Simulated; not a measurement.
**Ti$_{5}$Al$_{15}$N: nudged elastic band (part 3 of 3)**

The same run, continued: Ti$_{5}$Al$_{15}$N (defect cell, 21 atoms in the cell); DFT PBE, scalar-relativistic, plane waves, PAW, no spin polarisation; cutoff 420 eV, 4×4×4 k-mesh, Gaussian smearing of 0.1 eV. The structure derives from a Materials Project entry. It belongs to a series of runs on one base structure; here: climbing-image band for the jump of N by 2.72 A.

Geometry of the input (Å; fractional positions):
```
-5.7680  -1.9227  4.3114
-1.9227  5.7680  -4.3114
1.9227  -5.7680  -4.3114
Ti 0.8038  0.2035  0.6006
Ti 0.3884  0.5945  0.7938
Ti 0.5962  0.3967  0.1997
Ti 0.1999  0.8000  0.3999
Ti 1.0118  1.0054  1.0062
Al 0.4023  0.0977  0.3048
Al -0.0023  0.5024  0.4955
Al 0.2000  0.3000  0.9001
Al 0.8020  0.6959  0.1065
Al 0.5977  0.9044  0.6937
Al 0.7000  0.0590  0.1591
Al 0.2979  0.4485  0.3477
Al 0.4970  0.2467  0.7488
Al 0.1021  0.6497  0.9507
Al 0.9030  0.8518  0.5497
Al 0.4972  0.7484  0.2505
Al 0.1020  0.1515  0.4523
Al 0.2980  0.9502  0.8495
Al 0.9028  0.3533  0.0513
Al 0.7000  0.5411  0.6412
N  0.7001  0.7996  0.8996
```

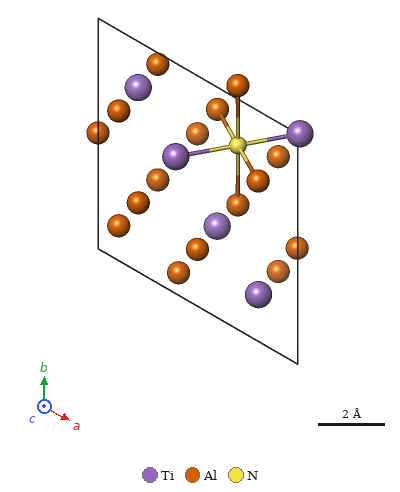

Figure 1. The structure as given in the input (ball-and-stick view of the cell of the calculation, along the c axis). An atom can appear more than once, as a periodic image.

**Output, continued**
```
--- NEB band (7 images, 22 band iterations, 715 SCF iterations) ---
  forward barrier  = 1.282732 eV
  backward barrier = 1.282732 eV
  lagrangian_above_aufbau_ev (what the smearing adds, to first order; not taken off the barriers): saddle image -0.018154 eV, end points -0.017186 and -0.017186 eV
  climbing image's point = of an order that was not read
  energies are F+E_penalty+E_count in eV, relative to image 0
  image     s (Å)  Δ vs image 0  max|band force component| (eV/Å)
      0    0.0000      0.000000                                 —
      1    0.7286      0.698482                          1.719e-3
      2    1.4573      1.236957                          4.758e-3
  *   3    2.1859      1.282732                          3.264e-2
      4    2.8934      1.244445                          2.434e-2
      5    3.6009      0.594297                          7.471e-3
      6    4.3084      0.000000                                 —
  climbing-image geometry (image 3):
  cell:  # Å, volume = 318.7571 Å³
    - [-5.768020288, -1.9226734293, 4.3114047964]
    - [-1.9226734293, 5.768020288, -4.3114047964]
    - [1.9226734293, -5.768020288, -4.3114047964]
  atoms:
    - { symbol: Ti, position: [0.8028045171188795, 0.2189572386426922, 0.6050314450867331] }
    - { symbol: Ti, position: [0.3925033124756803, 0.6050912445146092, 0.8069912453189569] }
    - { symbol: Ti, position: [0.5907729063933284, 0.396503347824266, 0.19918991133639186] }
    - { symbol: Ti, position: [0.19862901927175894, 0.8082857040278625, 0.40660156402877484] }
    - { symbol: Ti, position: [1.012604172088403, 1.0163068993818332, 1.0279479120337156] }
    - { symbol: Al, position: [0.4035008414191819, 0.09637133703077604, 0.3028904474331293] }
    - { symbol: Al, position: [-0.0012656815053441843, 0.5065582273935735, 0.5012986892584447] }
    - { symbol: Al, position: [0.19839000580447919, 0.3111718532120607, 0.9077522653163457] }
    - { symbol: Al, position: [0.7919233973988886, 0.6958327314501429, 0.10055931992084033] }
    - { symbol: Al, position: [0.6018101827641917, 0.9210235776760418, 0.7153882157977899] }
    - { symbol: Al, position: [0.7018982625257265, 0.05515201090257643, 0.1578674299236117] }
    - { symbol: Al, position: [0.30118447868448106, 0.4642474408480446, 0.3601147409199259] }
    - { symbol: Al, position: [0.49899303183404464, 0.25958924072621903, 0.7625683102881742] }
    - { symbol: Al, position: [0.10275753869357837, 0.6522948776660384, 0.9588821216361825] }
    - { symbol: Al, position: [0.8977400211285974, 0.8536624579684118, 0.5288325028216684] }
    - { symbol: Al, position: [0.4967660623689513, 0.753181124230479, 0.2531624296000903] }
    - { symbol: Al, position: [0.1070745549183681, 0.16791497260513852, 0.4694282317355646] }
    - { symbol: Al, position: [0.30829642770216537, 0.9589018125410529, 0.8586896589773274] }
    - { symbol: Al, position: [0.8988979568690284, 0.3562795257561645, 0.05709244943058869] }
    - { symbol: Al, position: [0.6811822430105975, 0.5266789636504907, 0.6388278522179646] }
    - { symbol: N, position: [0.813386919635013, 0.8263035491515238, 0.7316687052677776] }
```

**The last band as extended XYZ (Å, eV, eV/Å)**
```
21
Lattice="-5.7680 -1.9227 4.3114 -1.9227 5.7680 -4.3114 1.9227 -5.7680 -4.3114" Properties=species:S:1:pos:R:3:forces:R:3 image=0 energy=-20953.32629
Ti   -3.8730   -3.8360   -0.0012    0.0030   0.0029   0.0040
Ti   -1.8573   -1.8964   -4.3109    0.0124   0.0049  -0.0016
Ti   -3.8177   -0.0100   -0.0012   -0.0032  -0.0028   0.0041
Ti   -1.9224    1.9229   -4.3112    0.0000  -0.0009  -0.0033
Ti   -5.8343   -1.9500   -4.3109   -0.0094   0.0031  -0.0017
Al   -1.9225   -1.9683   -0.0007   -0.0002   0.0023   0.0003
Al   -0.0004    0.0446   -4.3121   -0.0004  -0.0010   0.0001
Al   -0.0001   -3.8455   -4.3118    0.0010  -0.0007   0.0003
Al   -5.7591    1.8572   -0.0017   -0.0059  -0.0010   0.0015
Al   -3.8530    0.0664   -4.3131   -0.0041  -0.0127   0.0015
Al   -3.8452   -1.9233    2.0780   -0.0020   0.0037   0.0054
Al   -1.9124    0.0089   -2.1483   -0.0016  -0.0003  -0.0023
Al   -1.9015   -3.8518   -2.1493   -0.0003   0.0012   0.0000
Al   -0.0104   -1.9321   -6.4597    0.0016   0.0007  -0.0022
Al   -5.7894    0.0063   -2.1488    0.0024  -0.0042  -0.0023
Al   -3.8252    1.9162   -2.1629    0.0010   0.0001  -0.0004
Al   -0.0100   -1.9311   -2.1632   -0.0003  -0.0001   0.0014
Al   -1.9128    0.0080   -6.4745    0.0001   0.0004   0.0011
Al   -5.7883    0.0063    2.1480    0.0011  -0.0025   0.0022
Al   -3.8451   -1.9233   -2.0795   -0.0024   0.0035  -0.0042
N    -3.8462   -1.9226   -4.3073    0.0073   0.0034  -0.0039
21
Lattice="-5.7680 -1.9227 4.3114 -1.9227 5.7680 -4.3114 1.9227 -5.7680 -4.3114" Properties=species:S:1:pos:R:3:forces:R:3 image=1 energy=-20952.62781
Ti   -3.8790   -3.8401   -0.0418    0.0234  -0.0652   0.0172
Ti   -1.9720   -1.8877   -4.2969    0.1129   0.0887   0.0742
Ti   -3.8425    0.0074   -0.0371   -0.0694   0.0729  -0.0301
Ti   -1.9050    1.9338   -4.3379   -0.0365   0.0329   0.0829
Ti   -5.8384   -1.9313   -4.3304   -0.1570   0.1494   0.1742
Al   -1.9043   -1.9690    0.0399   -0.0204   0.0131  -0.0791
Al   -0.0312    0.0045   -4.3499    0.0100   0.0644  -0.0105
Al   -0.0183   -3.8281   -4.3500   -0.0665   0.0324   0.0024
Al   -5.7809    1.9270   -0.1183   -0.0894   0.2415   0.0869
Al   -3.8592    0.1062   -4.4913   -0.0212  -0.0633   0.1676
Al   -3.8584   -1.9534    2.0273    0.0065   0.0249  -0.1094
Al   -1.9173    0.0506   -2.1573   -0.0258   0.0177   0.0314
Al   -1.8908   -3.8529   -2.2196    0.0089   0.0412   0.1281
Al   -0.0140   -1.9655   -6.4566   -0.0204   0.0319   0.0214
Al   -5.7656    0.0113   -2.1889   -0.2269   0.1490   0.2106
Al   -3.8586    1.9019   -2.1886   -0.0577   0.0089   0.0387
Al   -0.0264   -1.9282   -2.1904   -0.0011   0.0955   0.0948
Al   -1.9280   -0.0117   -6.5025   -0.0008   0.0194   0.0588
Al   -5.7751    0.0076    2.1100   -0.0125   0.0324   0.0234
Al   -3.7551   -1.9454   -1.9088   -0.2207   0.1577  -0.0329
N    -4.0257   -1.6698   -3.7530    0.8646  -1.1454  -0.9505
21
Lattice="-5.7680 -1.9227 4.3114 -1.9227 5.7680 -4.3114 1.9227 -5.7680 -4.3114" Properties=species:S:1:pos:R:3:forces:R:3 image=2 energy=-20952.08934
Ti   -3.9034   -3.7995   -0.0481    0.0015  -0.0010  -0.0013
Ti   -2.0314   -1.9072   -4.3264    0.0085  -0.0015  -0.0060
Ti   -3.8307   -0.0059   -0.0256    0.0028  -0.0009  -0.0012
Ti   -1.9058    1.9363   -4.3705    0.0000  -0.0012  -0.0019
Ti   -5.7927   -1.9749   -4.3990   -0.0016  -0.0042  -0.0032
Al   -1.9115   -1.9589    0.0707    0.0005  -0.0008  -0.0025
Al   -0.0502   -0.0055   -4.3460    0.0033   0.0007  -0.0004
Al   -0.0073   -3.8254   -4.3509    0.0012  -0.0005  -0.0020
Al   -5.7611    1.8482   -0.1518    0.0029   0.0028   0.0085
Al   -3.8661    0.1466   -4.5562    0.0019  -0.0016   0.0074
Al   -3.8761   -1.9480    2.0700    0.0021  -0.0003   0.0012
Al   -1.9225    0.0589   -2.1697    0.0005  -0.0027  -0.0039
Al   -1.9098   -3.8537   -2.2698    0.0003  -0.0014   0.0005
Al   -0.0212   -1.9630   -6.4647    0.0014  -0.0014  -0.0014
Al   -5.6920   -0.0316   -2.2713   -0.0050   0.0082   0.0085
Al   -3.8513    1.9137   -2.2038    0.0013  -0.0001   0.0004
Al   -0.0413   -1.9501   -2.2277    0.0007  -0.0004  -0.0029
Al   -1.9430   -0.0041   -6.5255   -0.0015  -0.0012   0.0006
Al   -5.7856    0.0104    2.1008    0.0023  -0.0015  -0.0003
Al   -3.6837   -1.9915   -1.8958    0.0013   0.0032  -0.0075
N    -4.3788   -1.2065   -3.3809   -0.0245   0.0058   0.0074
21
Lattice="-5.7680 -1.9227 4.3114 -1.9227 5.7680 -4.3114 1.9227 -5.7680 -4.3114" Properties=species:S:1:pos:R:3:forces:R:3 image=3 energy=-20952.04356
Ti   -3.8883   -3.7704   -0.0913   -0.0028  -0.0037   0.0124
Ti   -1.8758   -1.9192   -4.3958    0.0055  -0.0008  -0.0067
Ti   -3.7870    0.0022   -0.0212    0.0029   0.0021  -0.0026
Ti   -1.9180    1.9350   -4.3815    0.0024   0.0003  -0.0041
Ti   -5.8183   -2.0141   -4.4479   -0.0162  -0.0241  -0.0179
Al   -1.9303   -1.9670    0.0183   -0.0031   0.0061  -0.0016
Al   -0.0028    0.0328   -4.3507    0.0026  -0.0008   0.0013
Al    0.0027   -3.8225   -4.3999    0.0015   0.0010   0.0013
Al   -5.7123    1.9109   -0.0193   -0.0017   0.0005  -0.0021
Al   -3.8666    0.0290   -4.4606    0.0184   0.0126   0.0134
Al   -3.8511   -1.9420    2.1078    0.0019   0.0040  -0.0059
Al   -1.9375    0.0216   -2.2556    0.0049  -0.0038   0.0022
Al   -1.9111   -3.8606   -2.2556   -0.0018  -0.0059   0.0045
Al   -0.0032   -1.9660   -6.5034    0.0051  -0.0006   0.0011
Al   -5.8027    0.1476   -2.0900   -0.0210   0.0086  -0.0088
Al   -3.8267    1.9290   -2.1970   -0.0006   0.0014   0.0005
Al   -0.0379   -1.9450   -2.2862   -0.0048   0.0041   0.0001
Al   -1.9709   -0.0147   -6.5072   -0.0047  -0.0010  -0.0012
Al   -5.7601   -0.0026    2.0933    0.0059   0.0064  -0.0001
Al   -3.7134   -1.9566   -2.0881    0.0272  -0.0257  -0.0098
N    -4.8736   -1.0180   -3.2102   -0.0216   0.0194   0.0240
21
Lattice="-5.7680 -1.9227 4.3114 -1.9227 5.7680 -4.3114 1.9227 -5.7680 -4.3114" Properties=species:S:1:pos:R:3:forces:R:3 image=4 energy=-20952.08185
Ti   -3.8375   -3.9153   -0.0294    0.0169  -0.0367   0.0095
Ti   -1.8598   -1.9305   -4.3653    0.0127  -0.0081   0.0055
Ti   -3.7956    0.0032   -0.0224    0.0089  -0.0024   0.0190
Ti   -1.9277    1.9228   -4.3596    0.0051  -0.0074   0.0042
Ti   -5.8253   -2.0068   -4.4437   -0.0031   0.0064  -0.0011
Al   -1.9644   -1.9919   -0.0422   -0.0057  -0.0098  -0.0173
Al    0.0216   -0.0087   -4.3507    0.0106  -0.0149   0.0027
Al   -0.0187   -3.8501   -4.4468   -0.0070  -0.0093  -0.0104
Al   -5.7276    1.9751    0.0712    0.0015   0.0119   0.0275
Al   -3.7536   -0.0345   -4.5160    0.0256  -0.0210  -0.0134
Al   -3.8464   -1.9726    2.1053    0.0060  -0.0139   0.0014
Al   -1.9482   -0.0146   -2.2587    0.0018  -0.0129   0.0005
Al   -1.9369   -3.8586   -2.1985    0.0006  -0.0040   0.0118
Al    0.0078   -1.9287   -6.5219    0.0013   0.0019  -0.0044
Al   -5.7937    0.1944   -1.8727    0.0017   0.0135   0.0369
Al   -3.7982    1.9593   -2.1654    0.0076  -0.0011   0.0071
Al   -0.0408   -1.9542   -2.2469    0.0054  -0.0065   0.0051
Al   -1.9378   -0.0213   -6.5201    0.0110  -0.0067  -0.0028
Al   -5.7802   -0.0168    2.0596   -0.0005  -0.0116  -0.0002
Al   -3.8716   -1.8413   -2.2227   -0.0542   0.0460  -0.0512
N    -5.1702   -0.5783   -3.3953   -0.0461   0.0866  -0.0308
21
Lattice="-5.7680 -1.9227 4.3114 -1.9227 5.7680 -4.3114 1.9227 -5.7680 -4.3114" Properties=species:S:1:pos:R:3:forces:R:3 image=5 energy=-20952.73200
Ti   -3.8348   -3.8872    0.0155    0.0450   0.0336   0.1068
Ti   -1.8841   -1.9341   -4.3331   -0.0205  -0.0477   0.0806
Ti   -3.8125   -0.0001   -0.0365   -0.0027  -0.0473  -0.0304
Ti   -1.9316    1.9336   -4.3600    0.0296  -0.0143  -0.0019
Ti   -5.7768   -2.0201   -4.3496    0.1547  -0.0629   0.2271
Al   -1.9549   -1.9666   -0.0386    0.0584   0.0190   0.0087
Al    0.0013   -0.0106   -4.3598   -0.0116  -0.0443  -0.0228
Al    0.0329   -3.8607   -4.4137    0.1653  -0.0621   0.0832
Al   -5.7271    1.9613    0.0429    0.0391  -0.0702  -0.0657
Al   -3.7746   -0.0349   -4.4686   -0.0104  -0.0364   0.1153
Al   -3.8585   -1.9601    2.1194    0.0094  -0.0121   0.0344
Al   -1.9466   -0.0013   -2.2235    0.0390  -0.0043   0.0866
Al   -1.9310   -3.8599   -2.1780    0.0557  -0.0426   0.0512
Al    0.0143   -1.9220   -6.4935    0.0506  -0.0209   0.0708
Al   -5.7679    0.1123   -1.9065    0.1023  -0.2374  -0.0888
Al   -3.8055    1.9718   -2.1538    0.0163  -0.0091   0.0287
Al   -0.0472   -1.9358   -2.1996    0.0249   0.0061   0.1150
Al   -1.9362   -0.0317   -6.4983    0.0428  -0.0658   0.0547
Al   -5.7827   -0.0106    2.0161    0.0304  -0.0229  -0.1065
Al   -3.8238   -1.9031   -2.1538    0.1526  -0.1846   0.1692
N    -5.5769   -0.1887   -3.7692   -0.9710   0.9259  -0.9161
21
Lattice="-5.7680 -1.9227 4.3114 -1.9227 5.7680 -4.3114 1.9227 -5.7680 -4.3114" Properties=species:S:1:pos:R:3:forces:R:3 image=6 energy=-20953.32629
Ti   -3.8716   -3.7800    0.0005   -0.0049   0.0124  -0.0016
Ti   -1.9229   -1.9224   -4.3112    0.0009   0.0000  -0.0033
Ti   -3.8547   -0.0277   -0.0012   -0.0029   0.0030   0.0040
Ti   -1.9126    1.9503   -4.3126    0.0028  -0.0032   0.0041
Ti   -5.7407   -1.9889   -4.3109   -0.0031  -0.0094  -0.0017
Al   -1.9225   -1.9228   -0.0004    0.0007   0.0010   0.0003
Al   -0.0446   -0.0004   -4.3121    0.0010  -0.0004   0.0001
Al   -0.0664   -3.8530   -4.3131    0.0127  -0.0041   0.0015
Al   -5.7224    1.9228   -0.0007   -0.0023  -0.0002   0.0003
Al   -3.7799    0.0089   -4.3131    0.0010  -0.0059   0.0015
Al   -3.8369   -1.9327    2.1482    0.0001  -0.0003   0.0014
Al   -1.9290   -0.0203   -2.1634    0.0025   0.0011   0.0022
Al   -1.9162   -3.8252   -2.1629   -0.0001   0.0010  -0.0004
Al   -0.0080   -1.9128   -6.4745   -0.0004   0.0001   0.0011
Al   -5.7674    0.0002   -2.0795   -0.0035  -0.0024  -0.0042
Al   -3.8389    1.9439   -2.1493   -0.0012  -0.0003   0.0000
Al   -0.0089   -1.9124   -2.1483    0.0003  -0.0016  -0.0023
Al   -1.9290   -0.0214   -6.4603    0.0042   0.0024  -0.0023
Al   -5.7674    0.0002    2.0780   -0.0037  -0.0020   0.0054
Al   -3.8359   -1.9331   -2.1483   -0.0007   0.0016  -0.0022
N    -5.7681   -0.0009   -4.3073   -0.0034   0.0073  -0.0039
```

**Key numbers**

```tsv
quantity	value
outcome	converged
highest image above the start	1.283 eV
highest image above the end	1.283 eV
electrons treated	110
hardware	4 threads of Intel Xeon @ 2.50GHz (Skylake/Cascade Lake), 12 GiB of memory available, shared host
wall time	47 min (CPU time 2 h)
peak memory	3.7 GiB
```

**Notes**

The order of the saddle point was not checked.
